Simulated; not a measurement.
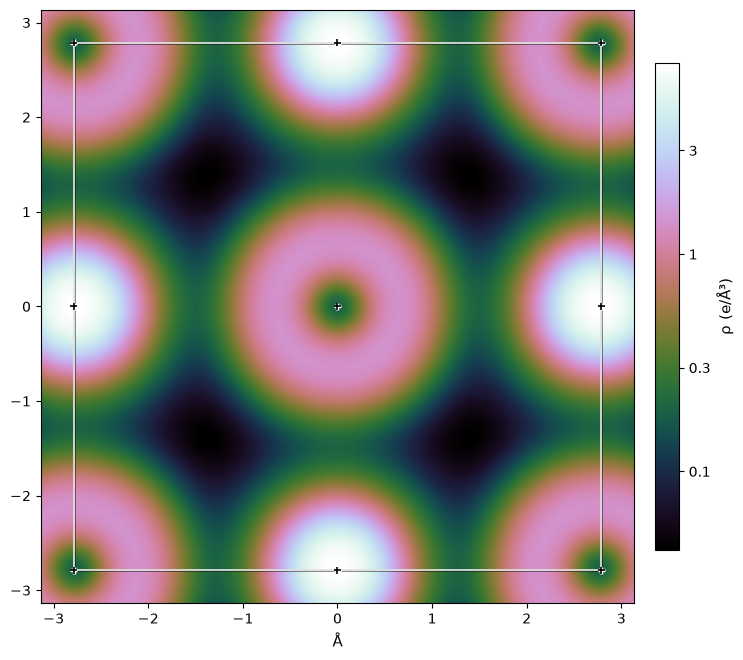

The valence electron density on a plane through atoms (crosses mark nuclei in the plane).

All numbers below come from DFT PBE, scalar-relativistic, plane waves, PAW.

Candidates:
A. TiO2, a = 4.64 Å, b = 4.64 Å, c = 2.96 Å, α = 90.00°, β = 90.00°, γ = 90.00°. Space group P4₂/mnm; computed without spin polarisation.
B. BaO, a = 5.57 Å, b = 5.57 Å, c = 5.57 Å, α = 90.00°, β = 90.00°, γ = 90.00°. Space group Fm-3m.
C. NaWO3, a = 3.99 Å, b = 3.99 Å, c = 3.99 Å, α = 90.00°, β = 90.00°, γ = 90.00°. Space group Pm-3m; changed on purpose from its base cell (volume × 1.06); computed pressure about −11 GPa in this cell; computed without spin polarisation.

### Which candidate gave the map?

Candidate B: BaO on the (100) plane of the conventional cell, which holds Ba and O. Ba–O (2.79 Å): the density is about 0.22 e/Å³ at the midpoint.

Time and hardware: 3 timed runs behind this (inputs of 2 to 6 atoms) took 6 to 56 s of wall time each, on one thread of Intel Xeon Platinum 8375C (Ice Lake) or Intel Xeon Platinum 8559C (Emerald Rapids). The hosts were shared, and the program was a development build.
